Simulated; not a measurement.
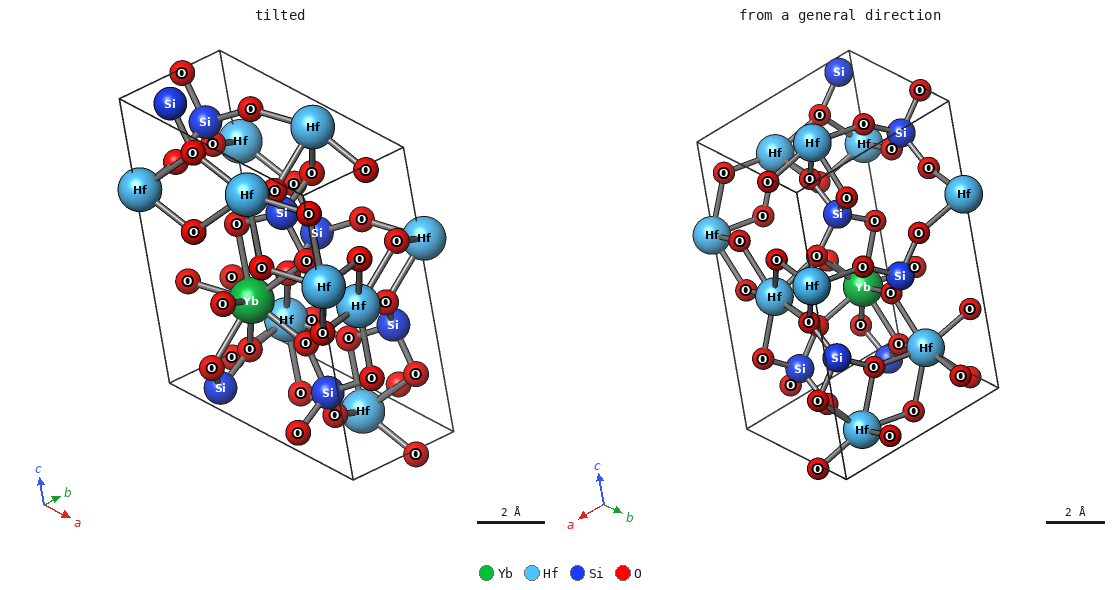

Shown here is a ball-and-stick view of the crystal, taken slightly off an axis and from a general direction. The parallelepiped is the supercell. The host is HfSiO$_{4}$, in a cell of 36 sites, and the cell is neutral.

How does this supercell depart from the perfect host?

Answer. Ytterbium on a hafnium site (a substitutional impurity). It is bonded to eight O at about 2.2 to 2.4 Å. Some metal-metal contacts may not be counted.

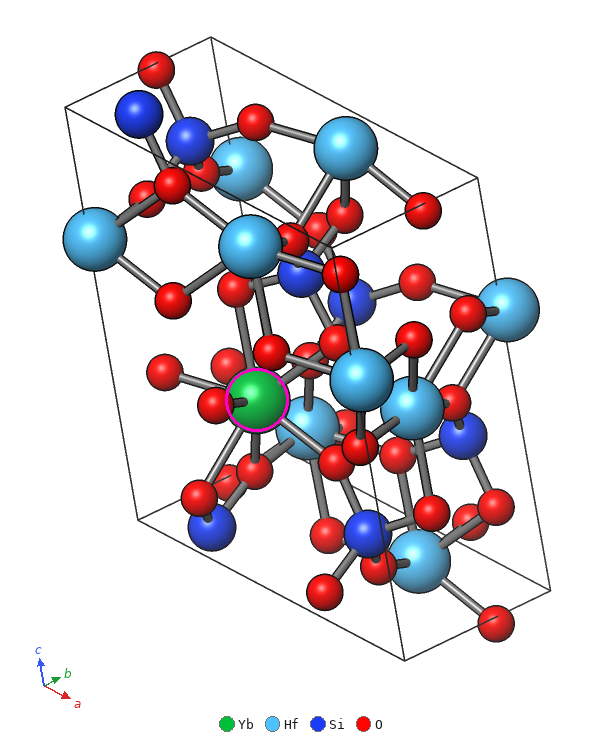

The same cell with a ring at the defect's site.

The atoms were relaxed in the host's cell with DFT PBE+U, scalar-relativistic, plane waves, PAW.

The PBE+U relaxation behind this (36 atoms in its input) took 2.9 min of wall time on 8 threads of Arm Neoverse V2, with a peak memory of 3.4 GiB. The machine was shared, so the time is rough. The program was a development build.
